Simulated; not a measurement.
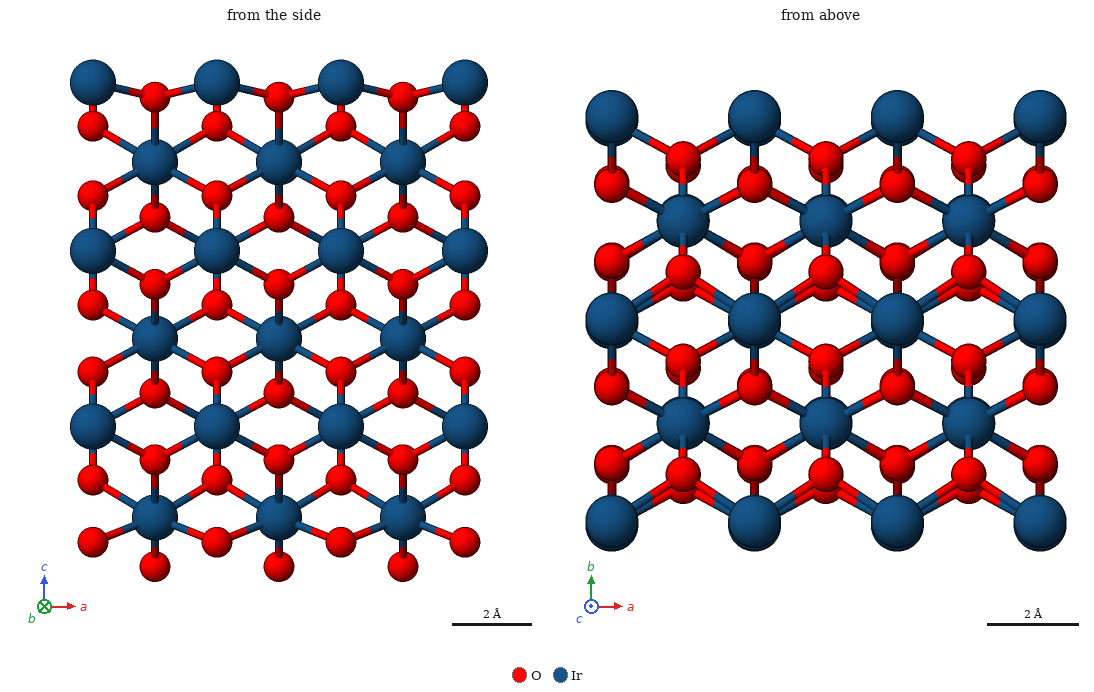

A ball-and-stick picture of a periodic slab, seen from the side and from above. The surface normal points up in side views; the vacuum is left out. 3×2 cells are drawn in the plane, with atoms at the edges repeated.

The cell holds 6 Ir, 12 O. The slab was cut from bulk IrO2 (P4_2/mnm).

### What height do the atoms span?

About 12 Å from the lowest to the highest atom.

### What facet is shown?

(1 0 0).

The numbers come from DFT PBEsol, scalar-relativistic, plane waves, PAW, using plane waves up to 420 eV, an 11×8×1 mesh of k-points, Gaussian smearing of 0.1 eV, no spin polarisation.

### Work functions?

5.14 eV at the top and 7.07 eV at the bottom.

The structure comes from a structure based on an entry of the Crystallography Open Database, from which, or from its relaxed cell, a slab was cut. The atoms were relaxed in a fixed cell with the program, DFT PBEsol, scalar-relativistic, plane waves, PAW.

Timing: the PBEsol relaxation behind this (18 atoms in its input) took 4.5 min of wall time on 2 threads of AMD EPYC 9R45 (Zen 5), with a peak memory of 1.3 GiB. The host was shared with other jobs. The program was a development build.
